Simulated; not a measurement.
# Te₄Mo₃: what the fields show

```xyz
42
Lattice="10.3718 0.0000 0.0000 -5.1859 8.9822 0.0000 0.0000 0.0000 11.9123" Properties=species:S:1:pos:R:3 pbc="T T T"
Te    0.0000    0.0000    3.3997
Te    5.1859    2.9940    7.3704
Te   -0.0001    5.9882   11.3413
Te    5.1859    2.9940    0.5711
Te   -0.0001    5.9882    4.5419
Te    0.0000    0.0000    8.5127
Te    6.5697    0.0829    2.9338
Te    1.3839    3.0770    6.9045
Te    6.5698    6.0711   10.8754
Te    7.0151    5.6481    2.9338
Te    1.8292    8.6422    6.9045
Te    1.8292    2.6541   10.8754
Te    1.9728    3.2512    2.9338
Te   -3.2130    6.2453    6.9045
Te    7.1587    0.2571   10.8754
Te   -1.3839    2.9111    1.0370
Te    3.8020    5.9052    5.0078
Te   -1.3839    8.8993    8.9786
Te    3.3567    6.3282    1.0370
Te    3.3567    0.3401    5.0078
Te   -1.8292    3.3341    8.9786
Te   -1.9728    8.7252    1.0370
Te    8.3989    2.7370    5.0078
Te    3.2131    5.7310    8.9786
Mo    8.8333    0.1197    1.1338
Mo    3.6473    3.1138    5.1047
Mo   -1.5385    6.1078    9.0754
Mo    5.8514    7.5900    1.1338
Mo    5.8515    1.6018    5.1047
Mo    0.6656    4.5959    9.0754
Mo    0.8729    1.2725    1.1338
Mo    6.0588    4.2666    5.1047
Mo    0.8729    7.2607    9.0754
Mo    6.7244    2.8744    2.8369
Mo    1.5385    5.8684    6.8077
Mo   -3.6474    8.8625   10.7785
Mo    4.5203    4.3863    2.8369
Mo   -0.6656    7.3804    6.8077
Mo   -0.6656    1.3922   10.7785
Mo    4.3130    1.7215    2.8369
Mo   -0.8729    4.7156    6.8077
Mo    4.3129    7.7097   10.7785
```

Space group R-3; computed without spin polarisation.

Level of theory: DFT r2SCAN, scalar-relativistic, plane waves, PAW.

Core electrons are frozen (PAW), and the valence fields are smoothed inside the atomic spheres.

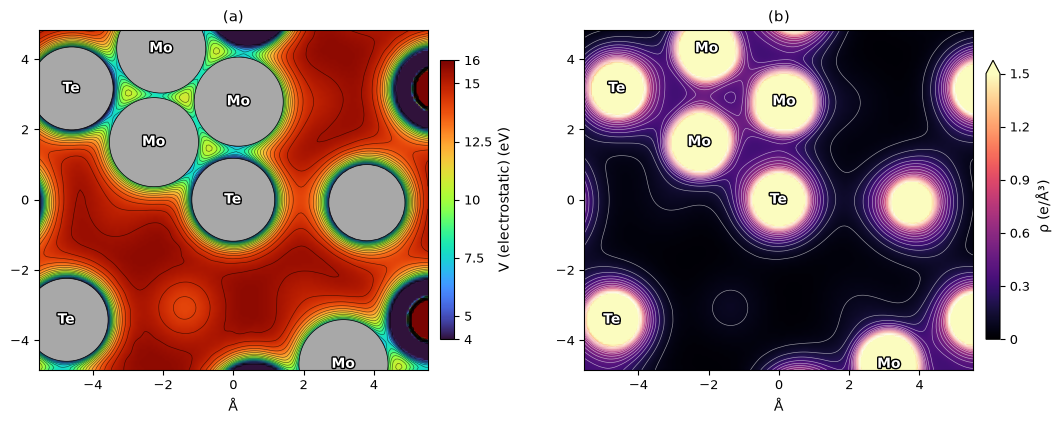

Figure 1. (a) electrostatic potential energy of an electron; (b) valence pseudo-density on the (001) plane of the conventional cell. Grey discs cover the atomic cores in the potential map.

What do the fields say about this system?

Answer. The plane passes through Te and Mo nuclei. Atoms just off the plane (Te, 0.5 Å away) can leave unmarked features too. Mo–Mo (2.67 Å): ρ is about 0.48 e/Å³ halfway. Te–Mo (2.80 Å): the density is about 0.37 e/Å³ at the midpoint. Between the atoms the lowest density in this plane is 0.02 e/Å³. Outside the cores the potential energy rises away from the atoms and is highest about 2.4 Å from the nearest atoms; its zero is arbitrary.

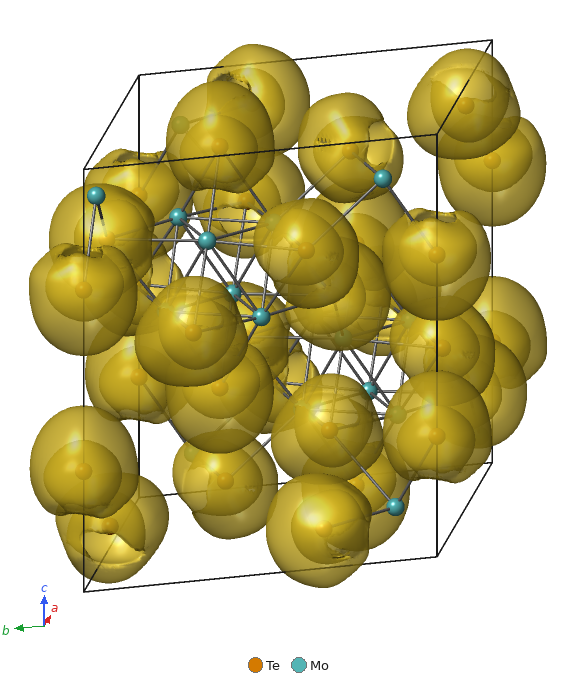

Figure 2. Isosurface of the electron localisation function at 0.55 (yellow), seen at an oblique angle. Only the valence region is drawn (cores and ρ < 0.01 e/Å³ removed). Sticks mark near contacts.

Identify the bonds, lone pairs and shells in this picture.

Answer. The surface consists of 24 regions wrapped around Te (the valence shell of each), counted in one cell of 42 atoms. Regions shared between cells count once.


Mo–Mo (2.67 Å): the ELF is about 0.45 at the midpoint. Te–Mo (2.74 Å): the ELF is about 0.45 at the midpoint.

Time and hardware: the r2SCAN cell relaxation behind this (14 atoms in its input) took 4 min (wall time) on 4 threads of virtual AMD Turin (Zen 5), with a peak memory of 3.2 GiB. Launch command: `dft run input.yaml --threads 4 --pin off --max-ram 10240MiB --backend cpu --events-out ev --progress --plain --runs-dir out`. The host was shared, and the program was a development build.
